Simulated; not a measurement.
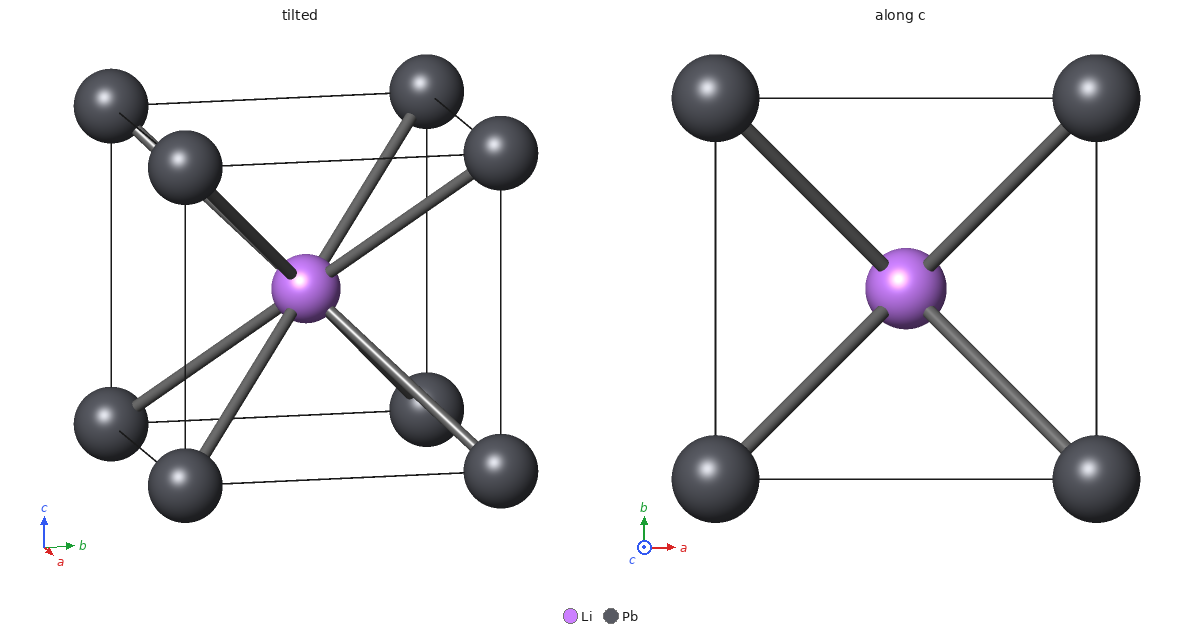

Crystal structure, ball-and-stick style, seen slightly off an axis and along the c axis. Atoms at the boundary of the simulation cell (the box) are drawn once for each face, edge or corner they touch.

This input was run:
```yaml
crystal:
  lattice:
    - [3.4152121854, 0.0, 0.0]
    - [0.0, 3.4152121854, 0.0]
    - [0.0, 0.0, 3.4152121854]
  atoms:
    - { symbol: Li, position: [0.5, 0.5, 0.5] }
    - { symbol: Pb, position: [0.0, 0.0, 0.0] }
basis:
  ecutwfc: 420
kpoints:
  mp_grid: { grid: [12, 12, 12] }
hamiltonian:
  xc: pbe
scf:
  occupations: { method: gaussian, width: 0.1 }
output:
  forces: true
  stress: true
  eigenvalues: true
```

Level of theory and settings: unnamed code, DFT PBE, scalar-relativistic, plane waves, PAW, a plane-wave cutoff of 420 eV, a 12×12×12 k-point grid, Gaussian smearing of 0.1 eV, no spin polarisation.

Question: Is it conducting or gapped at this level?

Answer: A metal: bands cross the Fermi level.

Question: Under what pressure is the structure?

Answer: The computed pressure is 6.0 GPa (compressed: it would expand).

The initial geometry was a structure as deposited in the Crystallography Open Database. The cell was then strained or its atoms displaced on purpose. A calculation with the program used it as input.

At this level of theory the cell isn't at rest (compressed, at 6 GPa), so its distances can differ from those at equilibrium, the more so the softer the solid.

Run time: the PBE single point behind this (2 atoms in its input) took 2.7 s of wall time on one thread (processor not recorded). The program was a development build.
